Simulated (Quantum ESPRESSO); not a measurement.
**Run report: Al$_{2}$Au, density-of-states run (part 4 of 4)**

The same run, continued: Al$_{2}$Au (Fm-3m, 3 atoms in the cell); Kohn-Sham DFT of a periodic cell, revPBE, SG15 PBE 1.2, no spin polarisation (Quantum ESPRESSO 7.5); cutoff 1020.43 eV, 8×8×8 k-mesh, methfessel-paxton of 0.2 eV. The structure derives from an entry of the Crystallography Open Database. The geometry was changed: volume scaled by 1.08.

Output, continued
```
     occupation numbers
     1.0000   1.0000   1.0000   1.0000   1.0000   1.0000   1.0000   1.0000
     1.0000   1.0000   1.0000   1.0000   1.0000   1.0000   1.0000   1.0000
     1.0000   1.0000   1.0000   1.0000   1.0000  -0.0000  -0.0000  -0.0000
    -0.0000  -0.0000  -0.0000  -0.0000  -0.0000

          k = 0.6250-0.1250 0.8750 (  4306 PWs)   bands (ev):

   -95.1430 -91.9505 -91.9504 -53.4436 -53.4435 -53.4423 -53.4406 -53.4393
   -53.4392 -46.4390 -46.4387 -46.4385   4.9354   5.3172   5.9391   6.3891
     6.4956   6.8657   7.6547   8.8699  10.3415  14.4789  16.3506  16.6857
    18.7839  19.8643  20.8309  22.4927  23.3952

     occupation numbers
     1.0000   1.0000   1.0000   1.0000   1.0000   1.0000   1.0000   1.0000
     1.0000   1.0000   1.0000   1.0000   1.0000   1.0000   1.0000   1.0000
     1.0000   1.0000   1.0000   1.0000   1.0000  -0.0000  -0.0000  -0.0000
    -0.0000  -0.0000  -0.0000  -0.0000  -0.0000

          k = 0.5000 0.0000 0.7500 (  4314 PWs)   bands (ev):

   -95.1430 -91.9505 -91.9504 -53.4437 -53.4431 -53.4415 -53.4414 -53.4397
   -53.4391 -46.4389 -46.4388 -46.4385   4.6866   5.3326   6.0602   6.3354
     6.4409   6.7158   8.2802   8.4766  10.7845  14.9033  15.9803  17.1964
    18.4172  19.0417  20.8628  21.2661  22.6274

     occupation numbers
     1.0000   1.0000   1.0000   1.0000   1.0000   1.0000   1.0000   1.0000
     1.0000   1.0000   1.0000   1.0000   1.0000   1.0000   1.0000   1.0000
     1.0000   1.0000   1.0000   1.0000   1.0000  -0.0000  -0.0000  -0.0000
    -0.0000  -0.0000  -0.0000  -0.0000  -0.0000

          k =-0.2500-1.0000 0.0000 (  4298 PWs)   bands (ev):

   -95.1430 -91.9506 -91.9504 -53.4438 -53.4436 -53.4430 -53.4399 -53.4392
   -53.4389 -46.4391 -46.4386 -46.4385   5.1309   5.5092   5.6304   6.4831
     6.6865   7.0425   7.0784   9.2629   9.9341  13.8599  14.9103  18.0337
    19.8613  20.8978  21.8611  22.1726  22.4439

     occupation numbers
     1.0000   1.0000   1.0000   1.0000   1.0000   1.0000   1.0000   1.0000
     1.0000   1.0000   1.0000   1.0000   1.0000   1.0000   1.0000   1.0000
     1.0000   1.0000   1.0000   1.0000   1.0000  -0.0000  -0.0000  -0.0000
    -0.0000  -0.0000  -0.0000  -0.0000  -0.0000

          k =-0.5000-1.0000 0.0000 (  4284 PWs)   bands (ev):

   -95.1430 -91.9504 -91.9504 -53.4438 -53.4436 -53.4414 -53.4414 -53.4391
   -53.4390 -46.4389 -46.4389 -46.4385   5.3040   5.3040   6.0411   6.0554
     6.4833   7.0111   8.0918   8.0918   9.8826  15.8113  15.8113  16.9318
    17.2082  20.7243  22.4498  22.7017  22.7018

     occupation numbers
     1.0000   1.0000   1.0000   1.0000   1.0000   1.0000   1.0000   1.0000
     1.0000   1.0000   1.0000   1.0000   1.0000   1.0000   1.0000   1.0000
     1.0000   1.0000   1.0000   1.0000   1.0000  -0.0000  -0.0000  -0.0000
    -0.0000  -0.0000  -0.0000  -0.0000  -0.0000

     the Fermi energy is    11.9508 ev

!    total energy              =    -551.80951789 Ry
     estimated scf accuracy    <          6.4E-11 Ry
     smearing contrib. (-TS)   =      -0.00035807 Ry
     internal energy E=F+TS    =    -551.80915982 Ry

     The total energy is F=E-TS. E is the sum of the following terms:
     one-electron contribution =    -328.07132551 Ry
     hartree contribution      =     150.91489989 Ry
     xc contribution           =     -56.69445046 Ry
     ewald contribution        =    -317.95828374 Ry

     convergence has been achieved in   9 iterations

     Forces acting on atoms (cartesian axes, Ry/au):

     atom    1 type  1   force =    -0.00000000   -0.00000000   -0.00000000
     atom    2 type  2   force =    -0.00000000   -0.00000000    0.00000000
     atom    3 type  2   force =     0.00000000    0.00000000   -0.00000000
     The non-local contrib.  to forces
     atom    1 type  1   force =     0.00000000    0.00000000    0.00000000
     atom    2 type  2   force =     0.00000000    0.00000000   -0.00000000
     atom    3 type  2   force =    -0.00000000   -0.00000000    0.00000000
     The ionic contribution  to forces
     atom    1 type  1   force =     0.00000000   -0.00000000   -0.00000000
     atom    2 type  2   force =    -0.00000000    0.00000000    0.00000000
     atom    3 type  2   force =    -0.00000000    0.00000000    0.00000000
     The local contribution  to forces
     atom    1 type  1   force =    -0.00000000   -0.00000000    0.00000000
     atom    2 type  2   force =    -0.00000000    0.00000000    0.00000000
     atom    3 type  2   force =    -0.00000000    0.00000000    0.00000000
     The core correction contribution to forces
     atom    1 type  1   force =     0.00000000    0.00000000    0.00000000
     atom    2 type  2   force =     0.00000000    0.00000000    0.00000000
     atom    3 type  2   force =     0.00000000    0.00000000    0.00000000
     The Hubbard contrib.    to forces
     atom    1 type  1   force =     0.00000000    0.00000000    0.00000000
     atom    2 type  2   force =     0.00000000    0.00000000    0.00000000
     atom    3 type  2   force =     0.00000000    0.00000000    0.00000000
     The SCF correction term to forces
     atom    1 type  1   force =    -0.00000000   -0.00000000   -0.00000000
     atom    2 type  2   force =     0.00000000    0.00000000   -0.00000000
     atom    3 type  2   force =    -0.00000000   -0.00000000    0.00000000

     Total force =     0.000000     Total SCF correction =     0.000000

     Computing stress (Cartesian axis) and pressure

          total   stress  (Ry/bohr**3)                   (kbar)     P=      -26.28
  -0.00017864   0.00000000   0.00000000          -26.28        0.00        0.00
   0.00000000  -0.00017864  -0.00000000            0.00      -26.28       -0.00
   0.00000000  -0.00000000  -0.00017864            0.00       -0.00      -26.28

     kinetic stress (kbar)  50110.17      0.00      0.00
                                0.00  50110.17     -0.00
                                0.00     -0.00  50110.17

     local   stress (kbar) -19836.40     -0.00     -0.00
                               -0.00 -19836.40      0.00
                               -0.00      0.00 -19836.40

     nonloc. stress (kbar)  -2779.43     -0.00     -0.00
                               -0.00  -2779.43      0.00
                               -0.00      0.00  -2779.43

     hartree stress (kbar)  18802.88     -0.00     -0.00
                               -0.00  18802.88     -0.00
                               -0.00     -0.00  18802.88

     exc-cor stress (kbar)  -6708.25     -0.00      0.00
                               -0.00  -6708.25     -0.00
                                0.00     -0.00  -6708.25

     corecor stress (kbar)      0.00      0.00      0.00
                                0.00      0.00      0.00
                                0.00      0.00      0.00

     ewald   stress (kbar) -39615.25     -0.00     -0.00
                               -0.00 -39615.25      0.00
                               -0.00      0.00 -39615.25

     hubbard stress (kbar)      0.00      0.00      0.00
                                0.00      0.00      0.00
                                0.00      0.00      0.00

     DFT-D   stress (kbar)      0.00      0.00      0.00
                                0.00      0.00      0.00
                                0.00      0.00      0.00

     XDM     stress (kbar)      0.00      0.00      0.00
                                0.00      0.00      0.00
                                0.00      0.00      0.00

     dft-nl  stress (kbar)      0.00      0.00      0.00
                                0.00      0.00      0.00
                                0.00      0.00      0.00

     TS-vdW  stress (kbar)      0.00      0.00      0.00
                                0.00      0.00      0.00
                                0.00      0.00      0.00

     MDB     stress (kbar)      0.00      0.00      0.00
                                0.00      0.00      0.00
                                0.00      0.00      0.00

     3D-RISM stress (kbar)      0.00      0.00      0.00
                                0.00      0.00      0.00
                                0.00      0.00      0.00

=------------------------------------------------------------------------------=
   JOB DONE.
=------------------------------------------------------------------------------=
```

File pp_elf.out
```
This program is part of the open-source Quantum ESPRESSO suite
     for quantum simulation of materials; please cite
         "P. Giannozzi et al., J. Phys.:Condens. Matter 21 395502 (2009);
         "P. Giannozzi et al., J. Phys.:Condens. Matter 29 465901 (2017);
         "P. Giannozzi et al., J. Chem. Phys. 152 154105 (2020);
          URL
     in publications or presentations arising from this work. More details at

     ./tmp/pwscf.save/

     IMPORTANT: XC functional enforced from input :
     Exchange-correlation= REVPBE
                           (   1   4   4   4   0   0   0)
     Any further DFT definition will be discarded
     Please, verify this is what you really want

     G-vector sticks info
     --------------------
     sticks:   dense  smooth     PW     G-vecs:    dense   smooth      PW
     Sum        1393    1393    421                34621    34621    5521

     Using Slab Decomposition

     Calling punch_plot, plot_num =   8
     Message from routine do_elf_kin:
     elf/kin + US not fully implemented
     Writing data to file  elf.dat
     Reading data from file  elf.dat

     Writing data to be plotted to file elf.cube
     Plot Type: 3D                     Output format: Gaussian cube

=------------------------------------------------------------------------------=
   JOB DONE.
=------------------------------------------------------------------------------=
```

File dos.out
```
This program is part of the open-source Quantum ESPRESSO suite
     for quantum simulation of materials; please cite
         "P. Giannozzi et al., J. Phys.:Condens. Matter 21 395502 (2009);
         "P. Giannozzi et al., J. Phys.:Condens. Matter 29 465901 (2017);
         "P. Giannozzi et al., J. Chem. Phys. 152 154105 (2020);
          URL
     in publications or presentations arising from this work. More details at

     ./tmp/pwscf.save/

     IMPORTANT: XC functional enforced from input :
     Exchange-correlation= REVPBE
                           (   1   4   4   4   0   0   0)
     Any further DFT definition will be discarded
     Please, verify this is what you really want

     G-vector sticks info
     --------------------
     sticks:   dense  smooth     PW     G-vecs:    dense   smooth      PW
     Sum        1393    1393    421                34621    34621    5577

     Using Slab Decomposition

     Optimized tetrahedron method used

     [opt_tetra]  Optimized tetrahedron method is used.

=------------------------------------------------------------------------------=
   JOB DONE.
=------------------------------------------------------------------------------=
```

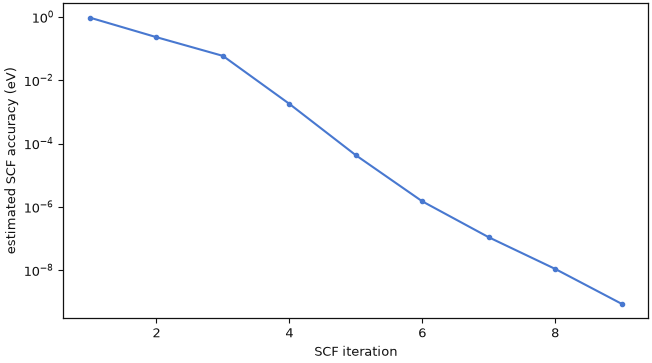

Convergence of the self-consistent field: estimated SCF accuracy against the iteration. The field takes 9 iterations in all.

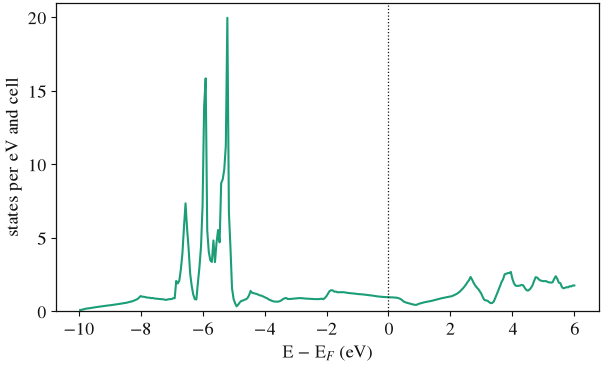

Density of states from the levels on the mesh of the run, whose fine structure reflects that mesh, with energies from the Fermi level of the run. At the top of the window the curve may fall because the computed bands end.

This output came from the following input.

Input
```
&CONTROL
  calculation = 'scf'
  prefix = 'pwscf'
  outdir = './tmp'
  pseudo_dir = './pseudo'
  tprnfor = .true.
  tstress = .true.
  disk_io = 'low'
  verbosity = 'high'
/
&SYSTEM
  space_group = 225
  A = 6.15591341
  nat = 2
  ntyp = 2
  ecutwfc = 75
  nbnd = 29
  input_dft = 'revpbe'
  occupations = 'smearing'
  smearing = 'mp'
  degauss = 0.01469973
/
&ELECTRONS
  conv_thr = 6d-10
  electron_maxstep = 120
  mixing_beta = 0.5
/
ATOMIC_SPECIES
Au   196.9666 Au_ONCV_PBE-1.2.upf
Al    26.9815 Al_ONCV_PBE-1.2.upf
ATOMIC_POSITIONS crystal_sg
Au     0.0000000000    0.0000000000    0.0000000000
Al     0.2500000000    0.2500000000    0.7500000000
K_POINTS automatic
8 8 8 0 0 0
```

File pp_density.in
```
&INPUTPP
  prefix = 'pwscf'
  outdir = './tmp'
  filplot = 'density.dat'
  plot_num = 0
/
&PLOT
  nfile = 1
  filepp(1) = 'density.dat'
  iflag = 3
  output_format = 6
  fileout = 'density.cube'
/
```

File pp_potential.in
```
&INPUTPP
  prefix = 'pwscf'
  outdir = './tmp'
  filplot = 'potential.dat'
  plot_num = 11
/
&PLOT
  nfile = 1
  filepp(1) = 'potential.dat'
  iflag = 3
  output_format = 6
  fileout = 'potential.cube'
/
```

File pp_elf.in
```
&INPUTPP
  prefix = 'pwscf'
  outdir = './tmp'
  filplot = 'elf.dat'
  plot_num = 8
/
&PLOT
  nfile = 1
  filepp(1) = 'elf.dat'
  iflag = 3
  output_format = 6
  fileout = 'elf.cube'
/
```

File nscf.in
```
&CONTROL
  calculation = 'nscf'
  prefix = 'pwscf'
  outdir = './tmp'
  pseudo_dir = './pseudo'
  disk_io = 'low'
/
&SYSTEM
  space_group = 225
  A = 6.15591341
  nat = 2
  ntyp = 2
  ecutwfc = 75
  nbnd = 29
  input_dft = 'revpbe'
  occupations = 'tetrahedra_opt'
/
&ELECTRONS
  conv_thr = 1d-08
  electron_maxstep = 120
  mixing_beta = 0.5
/
ATOMIC_SPECIES
Au   196.9666 Au_ONCV_PBE-1.2.upf
Al    26.9815 Al_ONCV_PBE-1.2.upf
ATOMIC_POSITIONS crystal_sg
Au     0.0000000000    0.0000000000    0.0000000000
Al     0.2500000000    0.2500000000    0.7500000000
K_POINTS automatic
12 12 12 0 0 0
```

File dos.in
```
&DOS
  prefix = 'pwscf'
  outdir = './tmp'
  fildos = 'dos.dat'
  Emin = -3
  Emax = 22
  DeltaE = 0.05
/
```

Command:
```bash
OMP_NUM_THREADS=1 pw.x -in pw.in > pw.out
OMP_NUM_THREADS=1 pp.x -in pp_density.in > pp_density.out
OMP_NUM_THREADS=1 pp.x -in pp_potential.in > pp_potential.out
OMP_NUM_THREADS=1 pp.x -in pp_elf.in > pp_elf.out
OMP_NUM_THREADS=1 pw.x -in nscf.in > nscf.out
OMP_NUM_THREADS=1 dos.x -in dos.in > dos.out
```

Results in brief

```tsv
quantity	value
outcome	converged
space group (tolerance 0.01 Å)	Fm-3m (225)
electrons treated	41
free energy	−7507.7510 eV
Fermi energy	11.951 eV
gap on the k-point mesh	none (metallic)
pressure	−2.63 GPa
largest force (length of the vector)	under 0.001 eV/Å
hardware	1 thread of AMD EPYC (Zen 3), 24 GiB of memory available, shared host
wall time	2.3 min
peak memory	0.18 GiB
```

Remarks

Settings chosen away from the usual ones: verbose set to true; smearing set to methfessel-paxton (from fermi-dirac); width set to 0.2 (from 0.05). Further notes kept with the run: potentials made for another functional. Points of doubt noted for this run: potentials made for another functional. Spin–orbit coupling is left out, which matters for Au.
